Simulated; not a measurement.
# ScCuS2: relaxation and properties, part 2 of 4

This session takes ScCuS2 and sets out to find the equilibrium cell, compute bands, density of states and charges and locate the band edges and the effective masses.

DFT r2SCAN, scalar-relativistic, plane waves, PAW.

### 3 Relaxing cell and atoms

input.yaml

```yaml
crystal:
  lattice:
    - [3.7332988569, 0.0, 0.0]
    - [-1.8666494284, 3.23313165, 0.0]
    - [0.0, 0.0, 6.098]
  atoms:
    - { symbol: Sc, position: [0.0, 0.0, 0.0] }
    - { symbol: Cu, position: [0.3333333333, 0.6666666667, 0.4126] }
    - { symbol: S, position: [0.3333333333, 0.6666666667, 0.776] }
    - { symbol: S, position: [0.6666666667, 0.3333333333, 0.2542] }
basis:
  ecutwfc: 500
kpoints:
  mp_grid: { grid: [9, 9, 6] }
hamiltonian:
  xc: r2scan
scf:
  occupations: { method: gaussian, width: 0.02 }
output:
  forces: true
  stress: true
  eigenvalues: true
relax:
  adjacent_minimum: "off"
  f_tol: 0.005
  max_steps: 80
  cell: { stress_tol: 0.05 }
```

Run with:

```bash
$ dft run input.yaml --threads 1 --pin off --max-ram 2560MiB --backend cpu --events-out ev --progress --plain --runs-dir out
```

What it wrote:

```text
Warning: RAYON_NUM_THREADS=1 ignored (pool sized by the plan → 1); use --threads N
Engine: dft, aarch64-unknown-linux-gnu
Pseudopotentials: kind: paw
Pseudopotential: Sc, paw, valence charge 11, recommended cutoff 500 eV (meta_gga), Sc.paw
Pseudopotential: Cu, paw, valence charge 19, recommended cutoff 500 eV (meta_gga), Cu.paw
Pseudopotential: S, paw, valence charge 6, recommended cutoff 500 eV (meta_gga), S.paw
Functional definition: r2SCAN
  parameter k0 = 0.174
  parameter k1 = 0.065
  parameter a1 = 4.9479
  exchange = r2scan_x(k0 = k0, k1 = k1, a1 = a1)
  correlation = r2scan_c
Crystal: 4 atoms, lattice volume = 73.604 Å³
Basis set: ecut = 500 eV, 1811 PW (Γ), exchange–correlation on 120×120×180 points (64 copies of the dense FFT grid, shifted against one another)
Bands: 26, of which v1, the nominal top of the filled ones, is band 21 counted from 1 (20 counted from 0)
Symmetry: 6 space group operations
Space group: P3m1 (ITA 156), of the structure as read, at distance tolerance 4.2e-5 Å
k-points: 62 of 486 (time reversal used)
Non-local potential: Sc, projectors of the file, l = 0: 3, l = 1: 2, l = 2: 3, l = 3: 1
Non-local potential: Cu, projectors of the file, l = 0: 3, l = 1: 2, l = 2: 3, l = 3: 1
Non-local potential: S, projectors of the file, l = 0: 2, l = 1: 2, l = 2: 2
PAW form: soft (Blöchl's): semilocal exchange-correlation on the pseudo side does not see the compensation charge
PAW frozen core: Sc, regenerated for the run's functional (the file was generated under x = pbe(κ = 0.804, μ = 0.2195149727645171), c = pbe(β = 0.06672455060314922))
PAW frozen core: Cu, regenerated for the run's functional (the file was generated under x = pbe(κ = 0.804, μ = 0.2195149727645171), c = pbe(β = 0.06672455060314922))
PAW frozen core: S, regenerated for the run's functional (the file was generated under x = pbe(κ = 0.804, μ = 0.2195149727645171), c = pbe(β = 0.06672455060314922))
PAW one-centre angular grid: Sc, 590 points (default); XC on 160 Gauss nodes
PAW one-centre angular grid: Cu, 590 points (default); XC on 160 Gauss nodes
PAW one-centre angular grid: S, 302 points (default); XC on 160 Gauss nodes
Initial density: superposition of atomic densities (neutral atoms: chi_scale 0, normalization atom), corrected by the library's trained network
Initial wavefunctions: pseudopotential atomic-orbital guess
Functional: x = r2scan, c = r2scan; τ floored in thin density (d = 2e-4 eV/Å³)
SCF iter   1: F=—  HF=-10589.445464 eV  |F-HF|=—  |Δ(HF+E_count)|=         —  Δρ=2.61e-2  dr2=4.52e-1  dr2_τ=1.95e-2  ethr=1.77e-3  ⟨swp⟩=6.1  Hψ=6816  notcnv=0
preconditioner: auto → Resta (q_TF=auto, 2.485 Å⁻¹)  ε∞=9.1  [insulator: Δε(μ)=1.494 eV  Ē_g=7.768 eV  σ=0.020 eV  W_gap=1.00  n_scr=22 (ndim 8)  ℏωp=22.1 eV  f_vac=0.026  D(μ)=0.00/eV (n_scr^D=0)  ε∞_Penn≈9.1]
SCF iter   2: F=—  HF=-10589.480576 eV  |F-HF|=—  |Δ(HF+E_count)|=   3.51e-2  Δρ=2.01e-2  dr2=1.77e-1  dr2_τ=3.75e-3  ethr=1.08e-3  ⟨swp⟩=2.2  Hψ=3051  notcnv=0  defer=62
SCF iter   3: F=—  HF=-10589.436099 eV  |F-HF|=—  |Δ(HF+E_count)|=   4.45e-2  Δρ=6.89e-3  dr2=3.50e-2  dr2_τ=2.21e-4  ethr=4.22e-4  ⟨swp⟩=2.0  Hψ=2402  notcnv=0  defer=62
SCF iter   4: F=—  HF=-10589.431672 eV  |F-HF|=—  |Δ(HF+E_count)|=   4.43e-3  Δρ=1.32e-3  dr2=7.94e-4  dr2_τ=7.66e-5  ethr=8.33e-5  ⟨swp⟩=2.0  Hψ=2357  notcnv=0  defer=62
SCF iter   5: F=—  HF=-10589.432007 eV  |F-HF|=—  |Δ(HF+E_count)|=   3.36e-4  Δρ=5.71e-4  dr2=2.75e-4  dr2_τ=6.74e-6  ethr=1.89e-6  ⟨swp⟩=2.0  Hψ=2477  notcnv=0  defer=62
SCF iter   6: F=—  HF=-10589.432067 eV  |F-HF|=—  |Δ(HF+E_count)|=   5.93e-5  Δρ=4.18e-4  dr2=1.54e-4  dr2_τ=4.62e-6  ethr=6.56e-7  ⟨swp⟩=2.0  Hψ=2344  notcnv=0  defer=62
SCF iter   7: F=—  HF=-10589.432045 eV  |F-HF|=—  |Δ(HF+E_count)|=   2.18e-5  Δρ=7.03e-5  dr2=6.83e-6  dr2_τ=7.31e-8  ethr=3.67e-7  ⟨swp⟩=2.1  Hψ=1826  notcnv=0  defer=62
SCF iter   8: F=—  HF=-10589.432044 eV  |F-HF|=—  |Δ(HF+E_count)|=   1.36e-6  Δρ=1.51e-5  dr2=3.62e-7  dr2_τ=9.96e-9  ethr=1.63e-8  ⟨swp⟩=2.2  Hψ=2284  notcnv=0  defer=62
SCF iter   9: F=—  HF=-10589.432044 eV  |F-HF|=—  |Δ(HF+E_count)|=   6.62e-9  Δρ=1.36e-5  dr2=1.55e-7  dr2_τ=1.53e-9  ethr=2.38e-10  ⟨swp⟩=8.9  Hψ=6470  notcnv=0
SCF iter  10: F=-10589.432044 eV  HF=-10589.432044 eV  |F-HF|=4.06e-10  |Δ(HF+E_count)|=   1.39e-8  Δρ=9.67e-7  dr2=1.12e-9  dr2_τ=3.62e-11  ethr=2.38e-10  ⟨swp⟩=4.3  Hψ=5323  notcnv=0
SCF 1 converged in 10 iterations: F = -10589.432044 eV  dr2 = 1.12e-9
relax step   1: F+E_penalty+E_count = -10589.43204355 eV  Δ(F+E_penalty+E_count) = +0.000e0 eV  max|allowed force component| = 3.497e-1 eV/Å  Δτ_max = 0.0000 Å  P = -1.177 GPa  Ω = 73.604 Å³  (10 SCF iters, dr2 threshold 1.00e-7 eV, accepted)
Crystal: 4 atoms, lattice volume = 72.759 Å³
Basis set: ecut = 500 eV, 1809 PW (Γ), exchange–correlation on 120×120×180 points (64 copies of the dense FFT grid, shifted against one another)
Initial density: handed on by an earlier stage of this run
Initial wavefunctions: those handed on with the density
iter 1 solved again at ethr=3.73e-5 eV; its pass at ethr=3.10e-3 eV (dr2=1.57e-2 eV) is discarded
SCF iter   1: F=—  HF=-10589.406256 eV  |F-HF|=—  |Δ(HF+E_count)|=         —  Δρ=4.19e-3  dr2=1.59e-2  dr2_τ=4.63e-2  ethr=3.73e-5  ⟨swp⟩=1.8  Hψ=8095  notcnv=0
preconditioner: auto → Resta (q_TF=auto, 2.490 Å⁻¹)  ε∞=10.1  [insulator: Δε(μ)=1.143 eV  Ē_g=7.371 eV  σ=0.020 eV  W_gap=1.00  n_scr=22 (ndim 8)  ℏωp=22.2 eV  f_vac=0.023  D(μ)=0.00/eV (n_scr^D=0)  ε∞_Penn≈10.1]
SCF iter   2: F=—  HF=-10589.442636 eV  |F-HF|=—  |Δ(HF+E_count)|=   3.64e-2  Δρ=3.81e-3  dr2=5.86e-3  dr2_τ=1.11e-4  ethr=3.73e-5  ⟨swp⟩=2.9  Hψ=3286  notcnv=0
SCF iter   3: F=—  HF=-10589.441223 eV  |F-HF|=—  |Δ(HF+E_count)|=   1.41e-3  Δρ=8.87e-4  dr2=1.08e-3  dr2_τ=1.40e-5  ethr=1.40e-5  ⟨swp⟩=2.0  Hψ=2518  notcnv=0
SCF iter   4: F=—  HF=-10589.441127 eV  |F-HF|=—  |Δ(HF+E_count)|=   9.59e-5  Δρ=3.61e-4  dr2=1.76e-4  dr2_τ=5.32e-6  ethr=2.58e-6  ⟨swp⟩=1.8  Hψ=1706  notcnv=0
SCF iter   5: F=—  HF=-10589.441138 eV  |F-HF|=—  |Δ(HF+E_count)|=   1.15e-5  Δρ=2.30e-4  dr2=3.88e-5  dr2_τ=4.36e-7  ethr=4.20e-7  ⟨swp⟩=2.0  Hψ=2287  notcnv=0
SCF iter   6: F=—  HF=-10589.441137 eV  |F-HF|=—  |Δ(HF+E_count)|=   1.48e-6  Δρ=3.79e-5  dr2=1.62e-6  dr2_τ=1.06e-7  ethr=9.25e-8  ⟨swp⟩=2.0  Hψ=2237  notcnv=0
SCF iter   7: F=—  HF=-10589.441138 eV  |F-HF|=—  |Δ(HF+E_count)|=   7.08e-7  Δρ=4.32e-5  dr2=1.11e-6  dr2_τ=1.54e-8  ethr=9.52e-10  ⟨swp⟩=5.8  Hψ=6841  notcnv=0
SCF iter   8: F=-10589.441138 eV  HF=-10589.441138 eV  |F-HF|=1.43e-8  |Δ(HF+E_count)|=   9.40e-8  Δρ=9.46e-6  dr2=7.10e-8  dr2_τ=1.80e-9  ethr=9.52e-10  ⟨swp⟩=3.0  Hψ=5765  notcnv=0
SCF 2 converged in 8 iterations: F = -10589.441138 eV  dr2 = 7.10e-8
relax step   2: F+E_penalty+E_count = -10589.44113764 eV  Δ(F+E_penalty+E_count) = -9.094e-3 eV  max|allowed force component| = 2.973e-1 eV/Å  Δτ_max = 0.0229 Å  P = -0.022 GPa  Ω = 72.759 Å³  energy of the carried Pulay correction = +2.965e-4 eV  (8 SCF iters, dr2 threshold 4.00e-7 eV, accepted)
Crystal: 4 atoms, lattice volume = 71.987 Å³
iter 1 solved again at ethr=7.07e-5 eV; its pass at ethr=3.10e-3 eV (dr2=2.97e-2 eV) is discarded
SCF iter   1: F=—  HF=-10589.383996 eV  |F-HF|=—  |Δ(HF+E_count)|=         —  Δρ=6.21e-3  dr2=3.06e-2  dr2_τ=1.12e-1  ethr=7.07e-5  ⟨swp⟩=1.8  Hψ=8010  notcnv=0
preconditioner: auto → Resta (q_TF=auto, 2.494 Å⁻¹)  ε∞=10.0  [insulator: Δε(μ)=1.051 eV  Ē_g=7.450 eV  σ=0.020 eV  W_gap=1.00  n_scr=22 (ndim 8)  ℏωp=22.3 eV  f_vac=0.023  D(μ)=0.00/eV (n_scr^D=0)  ε∞_Penn≈10.0]
SCF iter   2: F=—  HF=-10589.453621 eV  |F-HF|=—  |Δ(HF+E_count)|=   6.96e-2  Δρ=5.27e-3  dr2=1.16e-2  dr2_τ=2.17e-4  ethr=7.07e-5  ⟨swp⟩=2.8  Hψ=3284  notcnv=0
SCF iter   3: F=—  HF=-10589.450884 eV  |F-HF|=—  |Δ(HF+E_count)|=   2.74e-3  Δρ=1.42e-3  dr2=1.84e-3  dr2_τ=2.61e-5  ethr=2.76e-5  ⟨swp⟩=2.0  Hψ=2629  notcnv=0  defer=16
SCF iter   4: F=—  HF=-10589.450722 eV  |F-HF|=—  |Δ(HF+E_count)|=   1.62e-4  Δρ=5.06e-4  dr2=2.35e-4  dr2_τ=8.47e-6  ethr=4.39e-6  ⟨swp⟩=1.9  Hψ=2063  notcnv=0  defer=16
SCF iter   5: F=—  HF=-10589.450729 eV  |F-HF|=—  |Δ(HF+E_count)|=   7.35e-6  Δρ=2.79e-4  dr2=5.40e-5  dr2_τ=5.47e-7  ethr=5.60e-7  ⟨swp⟩=2.0  Hψ=2260  notcnv=0  defer=16
SCF iter   6: F=—  HF=-10589.450732 eV  |F-HF|=—  |Δ(HF+E_count)|=   3.27e-6  Δρ=4.82e-5  dr2=2.57e-6  dr2_τ=2.09e-7  ethr=1.28e-7  ⟨swp⟩=2.1  Hψ=2198  notcnv=0  defer=16
SCF iter   7: F=—  HF=-10589.450733 eV  |F-HF|=—  |Δ(HF+E_count)|=   8.44e-7  Δρ=5.21e-5  dr2=1.72e-6  dr2_τ=1.70e-8  ethr=9.52e-10  ⟨swp⟩=7.3  Hψ=6960  notcnv=0
SCF iter   8: F=-10589.450733 eV  HF=-10589.450733 eV  |F-HF|=3.04e-8  |Δ(HF+E_count)|=   1.80e-7  Δρ=1.05e-5  dr2=9.82e-8  dr2_τ=4.87e-9  ethr=9.52e-10  ⟨swp⟩=3.6  Hψ=6184  notcnv=0
SCF 3 converged in 8 iterations: F = -10589.450733 eV  dr2 = 9.82e-8
relax step   3: F+E_penalty+E_count = -10589.45073336 eV  Δ(F+E_penalty+E_count) = -9.596e-3 eV  max|allowed force component| = 1.118e-1 eV/Å  Δτ_max = 0.0380 Å  P = +0.639 GPa  Ω = 71.987 Å³  energy of the carried Pulay correction = +5.701e-4 eV  (8 SCF iters, dr2 threshold 4.00e-7 eV, accepted)
[... 10 lines left out ...]
relax step   4: F+E_penalty+E_count = -10589.45362274 eV  Δ(F+E_penalty+E_count) = -2.889e-3 eV  max|allowed force component| = 4.234e-2 eV/Å  Δτ_max = 0.0089 Å  P = +0.175 GPa  Ω = 72.288 Å³  energy of the carried Pulay correction = +4.629e-4 eV  (6 SCF iters, dr2 threshold 4.00e-7 eV, accepted)
[... 10 lines left out ...]
relax step   5: F+E_penalty+E_count = -10589.45387776 eV  Δ(F+E_penalty+E_count) = -2.550e-4 eV  max|allowed force component| = 1.169e-2 eV/Å  Δτ_max = 0.0044 Å  P = -0.026 GPa  Ω = 72.438 Å³  energy of the carried Pulay correction = +4.099e-4 eV  (6 SCF iters, dr2 threshold 1.12e-7 eV, accepted)
[... 10 lines left out ...]
relax step   6: F+E_penalty+E_count = -10589.45389557 eV  Δ(F+E_penalty+E_count) = -1.782e-5 eV  max|allowed force component| = 2.985e-3 eV/Å  Δτ_max = 0.0011 Å  P = +0.003 GPa  Ω = 72.413 Å³  energy of the carried Pulay correction = +4.185e-4 eV  (6 SCF iters, dr2 threshold 8.54e-9 eV, accepted)
Initial wavefunctions: pseudopotential atomic-orbital guess (no wavefunctions were taken with the density)
iter 1 solved again at ethr=1.36e-7 eV; its pass at ethr=3.10e-3 eV (dr2=5.72e-5 eV) is discarded
SCF iter   1: F=—  HF=-10589.453501 eV  |F-HF|=—  |Δ(HF+E_count)|=         —  Δρ=4.09e-5  dr2=1.61e-7  dr2_τ=7.35e-7  ethr=1.36e-7  ⟨swp⟩=3.5  Hψ=11286  notcnv=0
preconditioner: auto → Resta (q_TF=auto, 2.492 Å⁻¹)  ε∞=9.9  [insulator: Δε(μ)=1.113 eV  Ē_g=7.466 eV  σ=0.020 eV  W_gap=1.00  n_scr=22 (ndim 8)  ℏωp=22.3 eV  f_vac=0.024  D(μ)=0.00/eV (n_scr^D=0)  ε∞_Penn≈9.9]
SCF iter   2: F=—  HF=-10589.453500 eV  |F-HF|=—  |Δ(HF+E_count)|=   9.12e-8  Δρ=3.31e-5  dr2=3.33e-7  dr2_τ=6.62e-8  ethr=3.84e-10  ⟨swp⟩=2.0  Hψ=2853  notcnv=0
SCF iter   3: F=—  HF=-10589.453501 eV  |F-HF|=—  |Δ(HF+E_count)|=   4.92e-7  Δρ=2.05e-5  dr2=1.90e-7  dr2_τ=9.68e-9  ethr=3.84e-10  ⟨swp⟩=2.0  Hψ=2914  notcnv=0
SCF iter   4: F=—  HF=-10589.453501 eV  |F-HF|=—  |Δ(HF+E_count)|=   1.45e-8  Δρ=2.19e-6  dr2=2.00e-9  dr2_τ=1.04e-10  ethr=3.84e-10  ⟨swp⟩=2.0  Hψ=2214  notcnv=0
SCF iter   5: F=—  HF=-10589.453501 eV  |F-HF|=—  |Δ(HF+E_count)|=   2.41e-9  Δρ=1.25e-6  dr2=8.20e-10  dr2_τ=6.04e-11  ethr=4.77e-12  ⟨swp⟩=2.0  Hψ=2914  notcnv=0
SCF iter   6: F=-10589.453501 eV  HF=-10589.453501 eV  |F-HF|=1.09e-11  |Δ(HF+E_count)|=  2.89e-10  Δρ=1.32e-7  dr2=2.66e-11  dr2_τ=2.12e-12  ethr=1.00e-12  ⟨swp⟩=3.2  Hψ=6464  notcnv=0
SCF 7 converged in 6 iterations: F = -10589.453501 eV  dr2 = 2.66e-11
relax step   7: F+E_penalty+E_count = -10589.45350094 eV  Δ(F+E_penalty+E_count) = +3.946e-4 eV  max|allowed force component| = 3.035e-3 eV/Å  Δτ_max = 0.0000 Å  P = -0.002 GPa  Ω = 72.413 Å³  stress off target by 3.47e-3 GPa  SCF on the basis re-selected at this cell (its energy is not comparable with the rows above)  (6 SCF iters)
basis re-selected at this cell: Δ(F+E_penalty+E_count) = +3.946e-4 eV, ΔP = -0.004 GPa vs the last step (what re-selecting the basis moved, of the pressure what is left beyond the Pulay correction that the steps carried, after the strain that the cell walked since its last selection, with what the two solves' SCF thresholds leave and, on support functions, any second-order correction that the steps lacked; it is no measure of the basis error at this ecutwfc). This SCF's stress stands 3.47e-3 GPa from its target on what of the cell is left free (relax.cell.stress_tol is 5.00e-2 GPa) and its largest allowed force component is 3.04e-3 eV/Å (relax.f_tol is 5.00e-3 eV/Å): within both
SCF converged after 6 iterations
Free energy (F): -10589.453501 eV
Harris-Foulkes:  -10589.453501 eV  (|F-HF|=1.09e-11)
Internal energy: -10589.453501 eV  (E = F + TS)
E sigma→0 (E₀):  -10589.453501 eV
Fermi energy:    9.791578 eV
--- Per-component energies (eV) ---
  E_band       = -677.452678
  E_kinetic    = 777.942850
  E_local      = -6949.312185  (includes V_loc(G=0)·N_el)
  E_nonlocal   = 539.189890
  E_hartree    = 3010.030932
  E_xc         = -369.619466
  E_vxc        = -457.690020  (∫ρ·V_xc dr)
  E_paw        = -3867.419549  (= ΣΔE_a)
  E_vpaw       = -634.472150  (= ΣTr[D̂ρ^β])
  E_aug_tail   = 0.000153  (compensation charges beyond the density's cutoff)
  E_vtau       = 26.827193  (kinetic-family band-sum trace: ∫τ·v_τ [+ j·A + Jᵃ·Aᵃ] dr)
  E_ewald      = -3729.506992
  E_core_change = -0.759133  (= ΣΔE_core)
  E_smearing   = -0.000000  (= −TS)
  E_closure    = 0.000000  (closes the sum)
  Σ components = -10589.453501   (vs F -10589.453501, Δ=0.00e0)
--- Forces (eV/Å), atoms counted from 1 ---
  atom   1  Sc     0.00000000     0.00000000    -0.00076189
  atom   2  Cu    -0.00000000    -0.00000000    -0.00094921
  atom   3  S      0.00000000     0.00000000     0.00303701
  atom   4  S     -0.00000000    -0.00000000    -0.00131797
  max |Σ_I F_I| component: 7.95e-6 eV/Å
--- Stress (GPa, compression-positive) ---
       -0.003469       0.000000       0.000000
        0.000000      -0.003469      -0.000000
        0.000000      -0.000000       0.002184
  P = ⅓ Tr σ = -0.0016 GPa (-0.016 kbar)
--- Band table (eV; the first three rows and the last of 62) ---
  k-point 0: bands = ["-106.5561", "-62.4152", "-62.4030", "-62.4030", "-42.7980", "-20.4657", "-20.3808", "-20.3808", "-5.5863", "-3.8806", "3.1837", "4.7300", "4.7300", "5.7562", "6.5406", "6.5406", "7.0949", "7.0949", "9.0861", "9.2355", "9.2355", "10.9770", "10.9770", "11.0993", "12.2658", "12.6589"]
  k-point 1: bands = ["-106.5561", "-62.4152", "-62.4030", "-62.4030", "-42.7980", "-20.4658", "-20.3808", "-20.3808", "-5.5438", "-3.9561", "3.3504", "4.7213", "4.7213", "5.6808", "6.5449", "6.5449", "7.1501", "7.1501", "8.7461", "9.1208", "9.1208", "10.9574", "10.9574", "11.2081", "12.5685", "12.8232"]
  k-point 2: bands = ["-106.5561", "-62.4152", "-62.4030", "-62.4030", "-42.7981", "-20.4660", "-20.3808", "-20.3808", "-5.4463", "-4.1171", "3.7541", "4.7045", "4.7045", "5.4501", "6.5498", "6.5498", "7.2827", "7.2827", "8.2288", "8.8812", "8.8812", "10.9286", "10.9286", "11.3082", "13.1292", "13.1595"]
  k-point 61: bands = ["-106.5561", "-62.4152", "-62.4034", "-62.4033", "-42.7891", "-20.4583", "-20.4513", "-20.4382", "-4.5242", "-3.5805", "3.0560", "3.7060", "4.5661", "5.3498", "5.7101", "5.9773", "6.7819", "7.0738", "7.6613", "7.8514", "7.8732", "11.4005", "11.4672", "11.7759", "12.9483", "13.4771"]
--- Relaxed structure (6 steps of the walk, 6 accepted, 1 SCFs on fresh bases) ---
  F+E_penalty+E_count = -10589.45350094 eV   max|allowed force component| = 3.035e-3 eV/Å   (the final SCF, on the basis selected at the relaxed cell)
  cell:  # Å, volume = 72.4134 Å³
    - [3.7337515508496235, -2.8871008144036714e-11, -1.1258913426258372e-18]
    - [-1.8668757753998089, 3.233523694469755, 2.2517826852215175e-18]
    - [-1.839039860027684e-18, 3.18531047471231e-18, 5.997872975372537]
  atoms:
    - { symbol: Sc, position: [-1.8503717076007652e-17, -2.3267504868806918e-17, 0.0022806045071731918] }
    - { symbol: Cu, position: [0.33333333333333337, 0.6666666666666666, 0.4012137834246993] }
    - { symbol: S, position: [0.33333333333333337, 0.6666666666666666, 0.7779600481850278] }
    - { symbol: S, position: [0.6666666666666667, 0.3333333333333333, 0.2613455638830999] }
```

Wall time 3 min (1 thread of Arm Neoverse V2, shared host); peak memory 0.57 GiB.

The steps of the relaxation:

```csv
step,energy from step 1 (eV/cell),largest force component (eV/Å),pressure (GPa),volume (Å³)
1,0.0000,0.3497,-1.18,73.60
2,-0.0091,0.2973,-0.02,72.76
3,-0.0187,0.1118,0.64,71.99
4,-0.0216,0.0423,0.18,72.29
5,-0.0218,0.0117,-0.03,72.44
6,-0.0219,0.0030,0.00,72.41
7,-0.0215,0.0030,0.00,72.41
```

Step 1 is the start. Step 7 repeats the geometry before it on a plane-wave basis chosen anew for that cell, so its energy need not be comparable with the rows above.

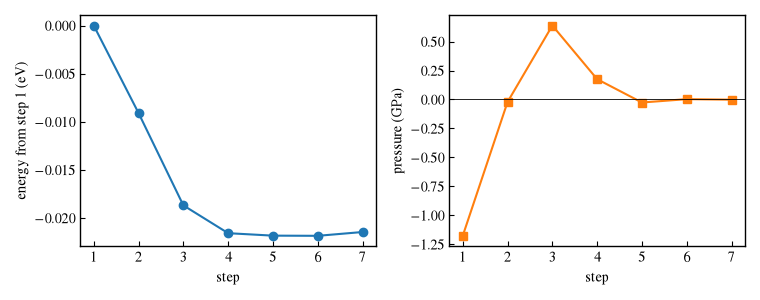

Energy and pressure along the relaxation.

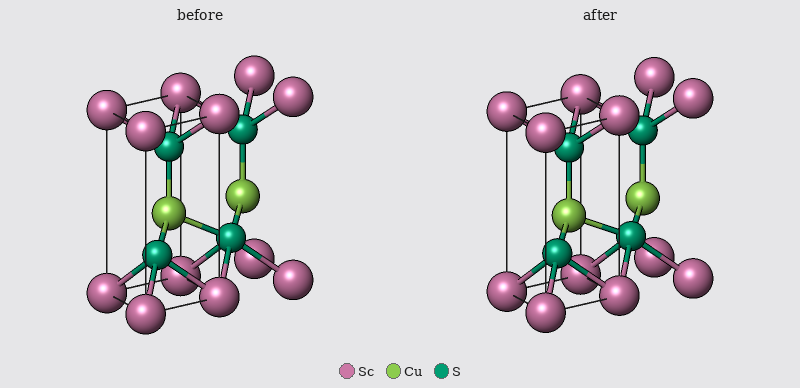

Before and after, at one scale.

|  | before | after | change |
| --- | --- | --- | --- |
| a (Å) | 3.733 | 3.734 | 0.0 % |
| b (Å) | 3.733 | 3.734 | 0.0 % |
| c (Å) | 6.098 | 5.998 | -1.6 % |
| volume (Å³/atom) | 18.40 | 18.10 | -1.6 % |
| shortest distance (Å) | 2.216 | 2.260 | +2.0 % |
| space group (0.01 Å) | P3m1 | P3m1 | same |

The run keeps the 6 symmetry operations of the start, so it could not have lowered the symmetry.

(Continued in part 3 of 4.)
